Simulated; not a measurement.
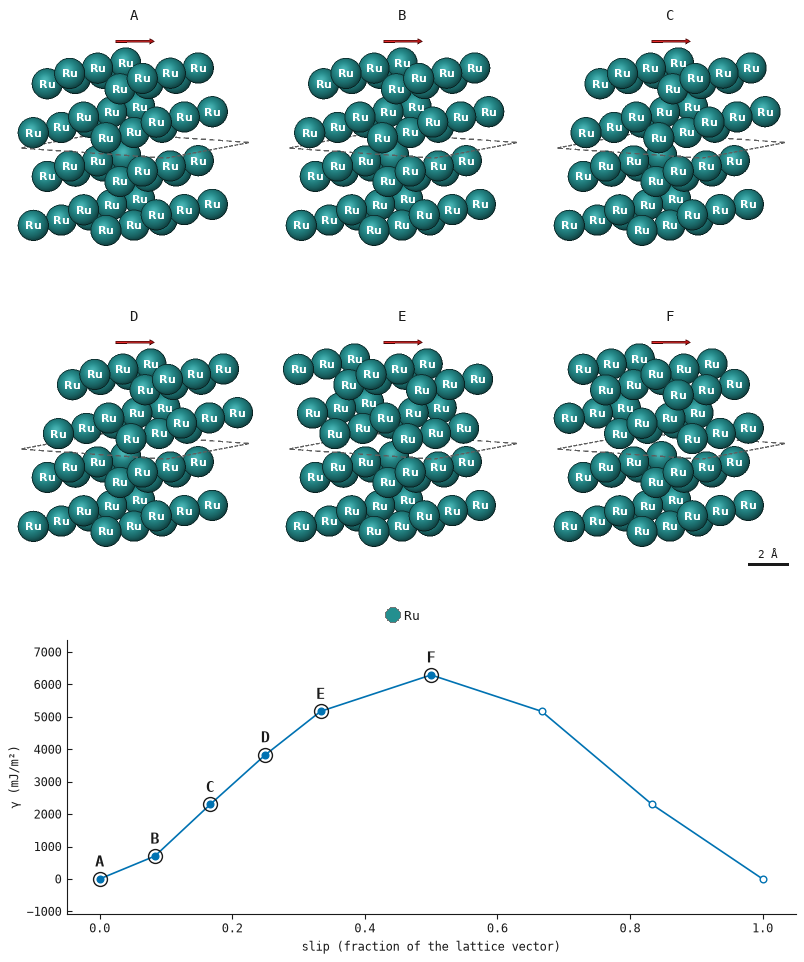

A crystal of Ru (P6_3/mmc): the crystal above a cut along the (1 0 0) plane of the conventional cell (between a plane of Ru below and one of Ru above, 1.57 Å apart) is slid rigidly by fractions of an in-plane lattice vector 5.09 Å long (a generalised stacking fault). One cut stands in each cell, which starts 9.4 Å high; nothing is relaxed, and the dashed outline marks the cut, the arrow on top the direction of slip. The lettered frames are marked on the plot. Hollow markers are points alike by symmetry, not computed again. A spheres-only model of the layers on both sides of the cut, seen from the side, nearly along the cut plane.

All numbers below come from an electronic-structure code, DFT PBE, scalar-relativistic, plane waves, PAW. (plane-wave cutoff 420 eV; k-point mesh 21 × 14 × 7; occupations gaussian; smearing width 0.15 eV; no spin polarisation). Energies (free energies at the smearing named) are counted from the relaxed crystal.

> Describe the profile.

The curve starts and ends at zero, since a full lattice vector restores the crystal. Its highest computed point is 6292 mJ/m² at slip 0.50. The points are too sparse to place its extrema closely. Relaxation across the fault would lower the values.

Timing: 6 of the runs behind this (PBE single point; inputs of 8 atoms) took 50 s to 2.1 min of wall time each (median 1.9 min), on 2 threads of Intel Xeon Platinum 8488C (Sapphire Rapids). Launch command: `dft run input.yaml --threads 2 --pin off --max-ram 5120MiB --backend cpu --events-out ev --progress --plain --runs-dir out`. The hosts were shared, and the program was a development build.
